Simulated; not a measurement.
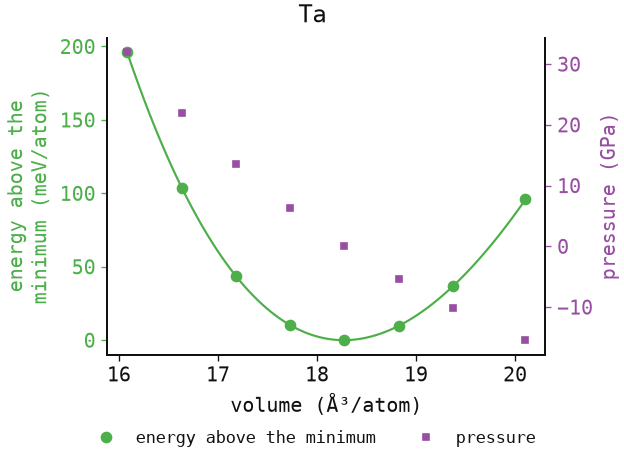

Plotted: energy above the minimum and pressure against volume for Ta, space group Im-3m (No. 229).

Cell as given: a = 2.874 Å, b = 2.874 Å, c = 2.874 Å, α = 109.47°, β = 109.47°, γ = 109.47°; 1 atom.

Computed with an electronic-structure code: third-order Birch-Murnaghan fit to density functional energies at scaled volumes of the given relaxed cell, shape and atoms relaxed at each volume (as far as symmetry leaves them free); energies count from the fitted minimum; plane waves with PAW datasets, Γ-centred k mesh. Level: PBE, no spin polarisation.

wave cutoff 420 eV; k mesh 18×18×18; occupations Gaussian; smearing width 0.1 eV.

Question: Give the fitted equation-of-state parameters.

Answer: A third-order Birch–Murnaghan fit gives V0 = 18.27 Å³/atom, B0 = 195 GPa and B′ = 3.9.

Question: Read off the course of the pressure.

Answer: It falls from 31.91 GPa at volume 16.084 Å³/atom to −15.46 GPa at 20.105 Å³/atom, and changes sign near 18.28 Å³/atom.

The computed values:

| volume (Å³/atom) | energy above the minimum (meV/atom) | pressure (GPa) |
| --- | --- | --- |
| 16.084 | 195.9 | 31.91 |
| 16.632 | 103.8 | 21.98 |
| 17.181 | 43.7 | 13.47 |
| 17.729 | 10.5 | 6.25 |
| 18.277 | 0.1 | 0.00 |
| 18.825 | 9.7 | −5.43 |
| 19.374 | 36.7 | −10.15 |
| 20.105 | 95.8 | −15.46 |

Wall time of the runs, where recorded: PBE single point (7 runs), 1 to 1.5 s each on one thread of Intel Xeon 6975P-C (Granite Rapids); PBE cell relaxation, 12 s on one thread of Arm Neoverse V1. Each time covers all that its run computed. The hosts were shared with other jobs. The program was a development build.
